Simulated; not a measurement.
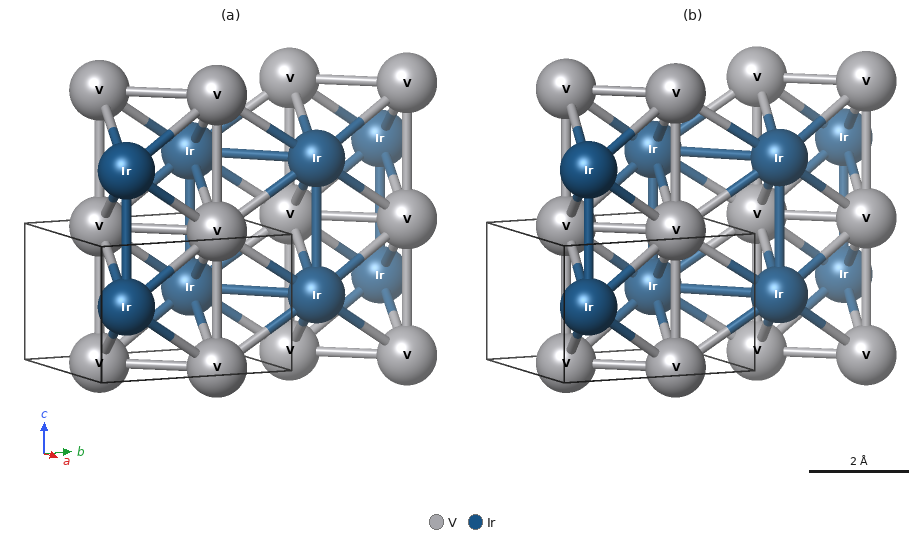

The structure of a crystal of VIr (set up in Cmmm) (coarse preliminary run) before (left) and after (right) a relaxation, at one scale.

The picture is a ball-and-stick view of the cell of the calculation, repeated 1 × 2 × 2 with one cell outlined, seen slightly off an axis.

Theory: DFT PBE, scalar-relativistic, plane waves, PAW. Settings: plane-wave cutoff 420 eV; k-point mesh 4 × 4 × 8; occupations gaussian; smearing width 0.1 eV; collinear spin; cell and atoms relaxed; force threshold 0.05 eV/Å; at most 80 steps.

**Describe what moved and what it gained.**

After 5 accepted moves (6 points after the start) the energy has fallen by 0.126 eV per cell of the calculation. The largest force component goes from 1.1 to 0.0064 eV/Å. Pressure: 4.06 GPa at the start and 0.02 GPa at the end. The SCF was repeated once at an unchanged geometry on a basis and grid sized afresh for the cell, which shifted the energy by 0.3 meV per cell of the calculation at most. The largest moves relative to the cell, 0.093 Å, are those of V atoms. By element the largest moves are V 0.093 Å, Ir 0.028 Å. The volume changes by +1.0 %, with a = b 4.449 → 4.459 Å (+0.2 %), c 2.796 → 2.811 Å (+0.5 %), γ 98.8° → 98.5°. Some distances before and after: V–V 2.548 → 2.376 Å, Ir–Ir 2.973 → 2.917 Å, Ir–V 2.606 → 2.659 Å, Ir–Ir 2.924 → 2.946 Å. The space group stays Cmmm (No. 65). The program noted that the starting moments weren't kept. The run took of the order of 70 core-seconds on a shared host.
